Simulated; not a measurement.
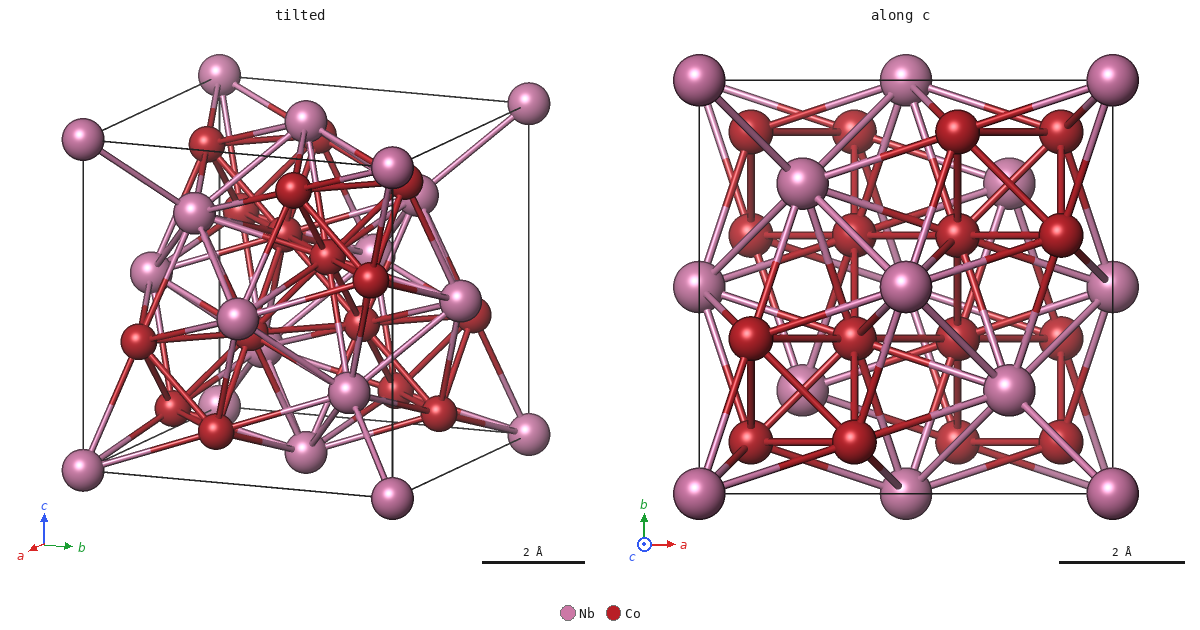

View slightly off an axis and along the c axis, drawn as a ball-and-stick model. One conventional unit cell is framed, with atoms on its boundary repeated. Cell: a = 6.65 Å, b = 6.65 Å, c = 6.65 Å, α = 90.00°, β = 90.00°, γ = 90.00°.

The structure was taken from a structure as deposited in the Crystallography Open Database. Earlier steps of the study, as a rule a relaxation of our own, may have changed the cell and positions, so they can lie some per cent off the listed ones. An electronic-structure calculation with the program was run on it.

Summary of the structure:

Chemical formula NbCo₂. The lattice is face-centred cubic and the space group Fd-3m (No. 227). Among the common structure types it is cubic Laves phase (C15, MgCu₂ type). Counting shared atoms by their share gives 8 Nb, 16 Co, or 24 atoms. The neighbours of Nb are twelve Co and four Nb (about 2.8 Å to Co, 2.9 Å to Nb). The coordination shell of Co holds six Nb and six Co (about 2.8 Å to Nb, 2.3 Å to Co). The bonds build a three-dimensional framework.

The calculation used an electronic-structure code, DFT PBEsol, scalar-relativistic, plane waves, PAW, with E_cut = 420 eV, k-points about 0.16 Å⁻¹ apart, Gaussian smearing of 0.1 eV, no spin polarisation (a spin-restricted run, not always the ground state).

Classify it as metallic or gapped, with the value.

No gap: in this calculation bands cross the Fermi level.

What net charge does each kind of atom have (Bader)?

Nb +0.95 e; Co -0.47 e.

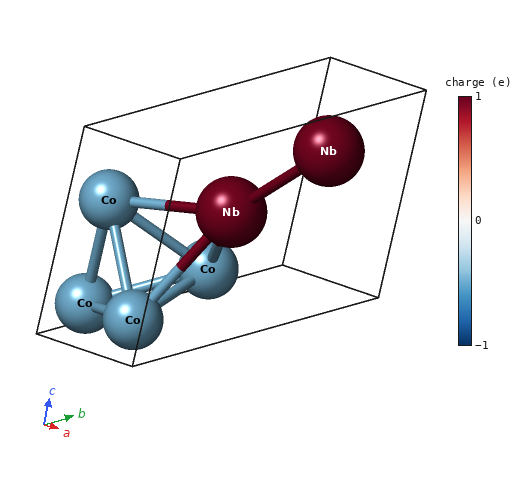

The atoms coloured by those charges. The run's cell of 6 atoms is drawn, so axes and origin can differ from the first picture.

Is this the optimised geometry for these settings?

Yes. All forces vanish to within 0.01 eV/Å. The pressure is 0.0 GPa, close to zero.

Run time: the PBEsol single point behind this (6 atoms in its input) took 82 s (wall time) on one thread of Arm Neoverse V1, with a peak memory of 0.56 GiB. The command was `dft run input.yaml --threads 1 --pin off --max-ram 2560MiB --backend cpu --events-out ev --progress --plain --runs-dir out`. The host was shared with other jobs. The program was a development build.
